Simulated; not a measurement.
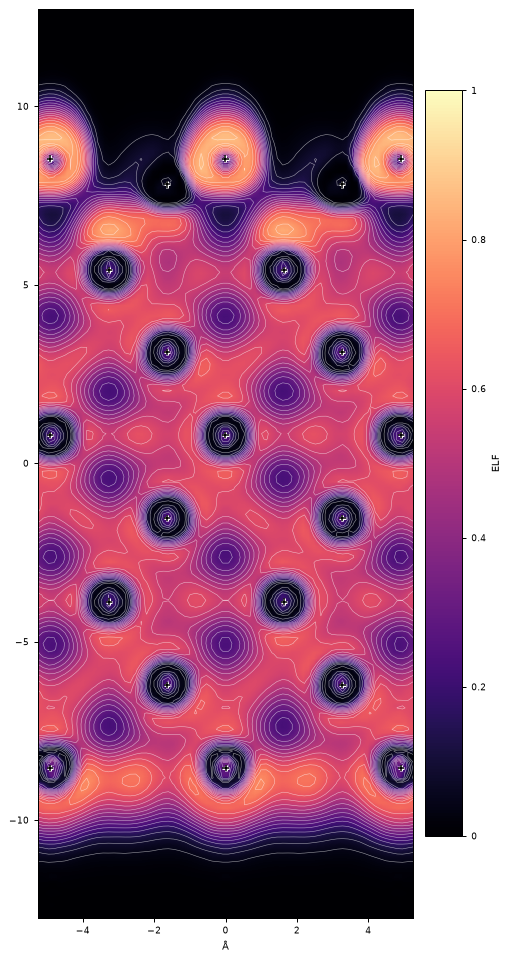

The electron localisation function on a plane through atoms (crosses mark nuclei in the plane).

Computed with DFT PBEsol, scalar-relativistic, plane waves, PAW.

Candidates:
A. Al$_{8}$O (slab), a = 2.84 Å, b = 2.84 Å, c = 35.31 Å, α = 90.00°, β = 90.00°, γ = 120.00°. 
B. Al$_{8}$HC (slab), a = 2.84 Å, b = 2.84 Å, c = 36.41 Å, α = 90.00°, β = 90.00°, γ = 120.00°. Computed without spin polarisation.
C. Al$_{8}$H (slab), a = 2.84 Å, b = 2.84 Å, c = 35.31 Å, α = 90.00°, β = 90.00°, γ = 120.00°. Computed without spin polarisation.

Which candidate gave the map?

Candidate A: Al$_{8}$O on the (110) plane of the calculation cell, a cut from vacuum to vacuum, which holds Al and O. Al–O (1.79 Å): the ELF peaks at about 0.85 in the valence shell of O, 0.7 Å from its nucleus, and is about 0.80 at the midpoint.

Run times: 3 timed runs behind this (PBEsol relaxation; inputs of 9 to 10 atoms) took 37 s to 2.4 min of wall time each, on 2 threads of Intel Xeon at 2.7 GHz. The hosts were shared, so the times are rough. The program was a development build.
